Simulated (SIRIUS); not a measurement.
# Energy of CuI along an even scaling of the cell

System: CuI (F-43m, 2 atoms in the cell).
Method: Kohn-Sham DFT of a periodic cell, PBE, dojo-sr-pbe-0.4.1-standard, no spin polarisation (SIRIUS 7.12.0).

The 7 runs differ only in the geometry, by an even scaling of the cell at fixed fractional positions. The structure derives from an entry of the Crystallography Open Database.

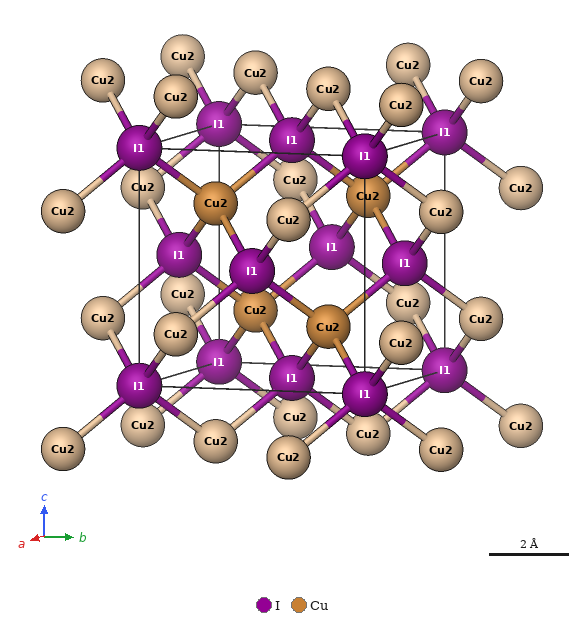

Figure 1. The structure of run 4 (ball-and-stick view of the cell 4 times as large as that of the calculation, set on its symmetry axes, seen slightly off an axis; neighbours outside the cell are drawn fainter; atoms are numbered from 1 in the order of the input).

### Input of run 4
```
{
  "control": {
    "processing_unit": "cpu",
    "verbosity": 2,
    "num_bands_to_print": 21,
    "print_forces": true,
    "print_stress": true
  },
  "parameters": {
    "electronic_structure_method": "pseudopotential",
    "xc_functionals": ["XC_GGA_X_PBE", "XC_GGA_C_PBE"],
    "gk_cutoff": 9.6,
    "pw_cutoff": 19.2,
    "ngridk": [8, 8, 8],
    "shiftk": [0, 0, 0],
    "smearing": "fermi_dirac",
    "smearing_width": 0.0018374661,
    "num_bands": 21,
    "num_mag_dims": 0,
    "num_dft_iter": 100,
    "energy_tol": 1e-08,
    "density_tol": 1e-06
  },
  "iterative_solver": {
    "type": "davidson",
    "min_tolerance": 1e-10
  },
  "mixer": {
    "type": "anderson",
    "beta": 0.7,
    "max_history": 8
  },
  "settings": {
    "tol_ne": 1e-10,
    "pseudo_grid_cutoff": 6.5
  },
  "unit_cell": {
    "lattice_vectors": [
      [0.0, 5.728704746803, 5.728704746803],
      [5.728704746803, 0.0, 5.728704746803],
      [5.728704746803, 5.728704746803, 0.0]
    ],
    "atom_coordinate_units": "lattice",
    "atom_types": ["I", "Cu"],
    "atom_files": {
      "Cu": "Cu.json",
      "I": "I.json"
    },
    "atoms": {
      "I": [
        [0.0, 0.0, 0.0]
      ],
      "Cu": [
        [0.75, 0.75, 0.75]
      ]
    }
  }
}
```

Command:
```bash
upf_to_json Cu.upf
upf_to_json I.upf
OMP_NUM_THREADS=1 sirius.scf --input=sirius.json --output=out.json --task=0
```

Lattice vectors (Å) and fractional positions of run 4:
```
   0.000000    3.031500    3.031500
   3.031500    0.000000    3.031500
   3.031500    3.031500    0.000000
I   0.000000  0.000000  0.000000
Cu  0.750000  0.750000  0.750000
```

Run 3 differs from it as follows:
```diff
-      [0.0, 5.728704746803, 5.728704746803],
-      [5.728704746803, 0.0, 5.728704746803],
-      [5.728704746803, 5.728704746803, 0.0]
+      [0.0, 5.690255905506, 5.690255905506],
+      [5.690255905506, 0.0, 5.690255905506],
+      [5.690255905506, 5.690255905506, 0.0]
```

### Results, with one run withheld

```csv
run,volume per atom (Å³),"free energy per atom, from the lowest run given (meV)",pressure (GPa),gap on the mesh (eV)
1,26.188,19.69,3.48,1.26
2,26.745,9.56,2.34,1.20
3,27.302,?,?,?
4,27.859,0.13,0.43,1.09
5,28.417,0.00,−0.37,1.04
6,28.974,2.47,−1.07,1.00
7,29.531,7.23,−1.68,0.95
```

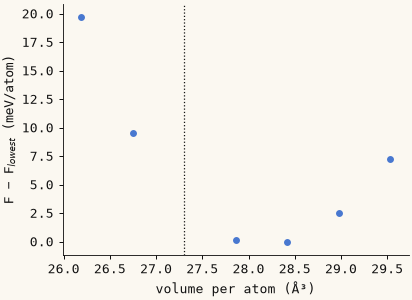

Figure 2. Free energy per atom of the runs given; the dotted line marks run 3.

Estimate the energy of run 3 from the others.

A cubic polynomial in V^(−2/3) (the Birch–Murnaghan form), fitted to the 6 runs given, misses them by under 0.01 meV per atom. With x = V^(−2/3) − 0.10868 Å⁻², it reads F = −0.0034181 + 872.29 x + 6.8226e+05 x² + 3.8489e+06 x³ (meV per atom). At run 3 it gives 3.19 meV per atom, and the run itself gives 3.19. The slope of the fit gives a pressure −dF/dV of 1.34 GPa there, and the run prints 1.32 GPa. The fit has its minimum at 28.160 Å³ per atom, where V d²F/dV² gives 39.8 GPa: the bulk modulus at this level, since symmetry fixes the shape and the positions. The gap on the mesh goes, without turning, from 1.26 eV in run 1 to 0.95 eV in run 7; run 3 has 1.15 eV. These are gaps of this functional on this mesh, which can miss the band edges; they aren't the measured gap.

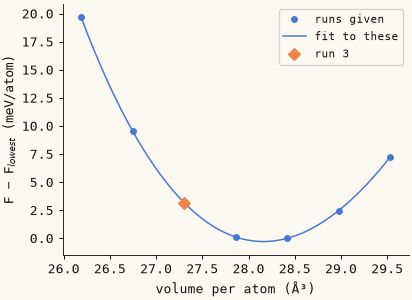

Figure 3. The fit and the withheld run.

### Some lines of the output (run 3)
```
[...]
[find] Efermi                         :       0.28413062
[find] Total energy                   :    -202.55773212 (Ha),    -405.11546424 (Ry)
[find] Free energy (E-TS)             :    -202.55773212 (Ha),    -405.11546425 (Ry)
[find] band gap (eV)                  :       1.14598719
[find] Efermi                         :       0.28412652
[find] Free energy (E-TS)             :    -202.55773213 (Ha),    -405.11546425 (Ry)
[find] band gap (eV)                  :       1.14632406
[find] Efermi                         :       0.28412031
[find] band gap (eV)                  :       1.14629958
[find] Efermi                         :       0.28412089
[find] band gap (eV)                  :       1.14627852
[find] Efermi                         :       0.28412137
[find] band gap (eV)                  :       1.14628050
[find] Efermi                         :       0.28412134
```

Time and hardware: 7 timed runs behind this (PBE single point; inputs of 2 atoms) took 54 to 60 s of wall time each (median 57 s), on one thread of AMD EPYC 7R43 (Zen 3). The hosts were shared, so the times are rough.
